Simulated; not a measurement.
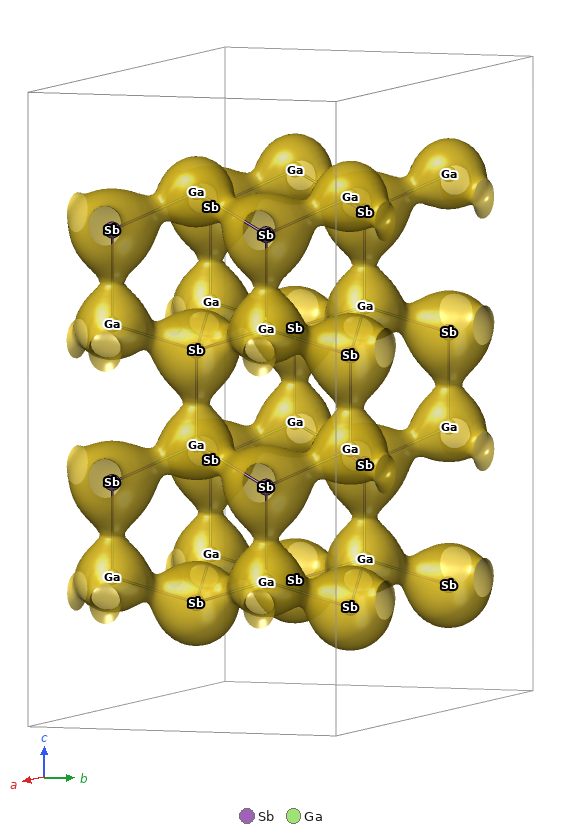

Figure 1: GaSb (slab). Isosurface of the valence charge density (pseudo) at 0.3 e/Å³ (yellow), seen at an oblique angle. Sticks mark near contacts.

Not relaxed (largest force component 0.4 eV/Å).

All numbers below come from DFT PBEsol, scalar-relativistic, plane waves, PAW.

Input

```
crystal:
  lattice:
    - [4.379802126, 0.0, 0.0]
    - [-2.189901063, 3.7930199047, 0.0]
    - [0.0, 0.0, 26.7321592802]
  atoms:
    - { symbol: Sb, position: [0.3333333333, 0.6666666667, 0.2805609499] }
    - { symbol: Ga, position: [0.6666666667, 0.3333333333, 0.3145220442] }
    - { symbol: Sb, position: [0.6666666667, 0.3333333333, 0.4155332852] }
    - { symbol: Ga, position: [0.3333333333, 0.6666666667, 0.4494943795] }
    - { symbol: Sb, position: [0.3333333333, 0.6666666667, 0.5505056205] }
    - { symbol: Ga, position: [0.6666666667, 0.3333333333, 0.5844667148] }
    - { symbol: Sb, position: [0.6666666667, 0.3333333333, 0.6854779558] }
    - { symbol: Ga, position: [0.3333333333, 0.6666666667, 0.7194390501] }
basis:
  ecutwfc: 420
kpoints:
  mp_grid: { grid: [9, 9, 1] }
hamiltonian:
  xc: pbesol
scf:
  occupations: { method: gaussian, width: 0.1 }
output:
  forces: true
  stress: true
  eigenvalues: true
  write_density: true
  write_potential: true
  elf: true
  volumetric_format: npy
efield:
  axis: 3
  dipole_correction: true
  ramp_width: 0.04
```

Command:

```sh
dft run input.yaml --threads 1 --pin off --max-ram 2560MiB --backend cpu --events-out ev --progress --plain --runs-dir out
```

What does this surface tell about the bonding?

Answer. At this value the density is joined into sheets; it holds about 85 % of the electrons treated as valence (semicore included). It bridges the sampled Ga–Sb (2.69 Å) contacts, where the density stays above the isovalue. On the grid the lowest density along these lines, outside the cores, is 0.38 e/Å³ (Ga–Sb, 2.69 Å).

Time and hardware: the PBEsol single point behind this (8 atoms in its input) took 57 s of wall time on one thread of Intel Xeon at 2.7 GHz, with a peak memory of 0.72 GiB. The host was shared with other jobs. The program was a development build.
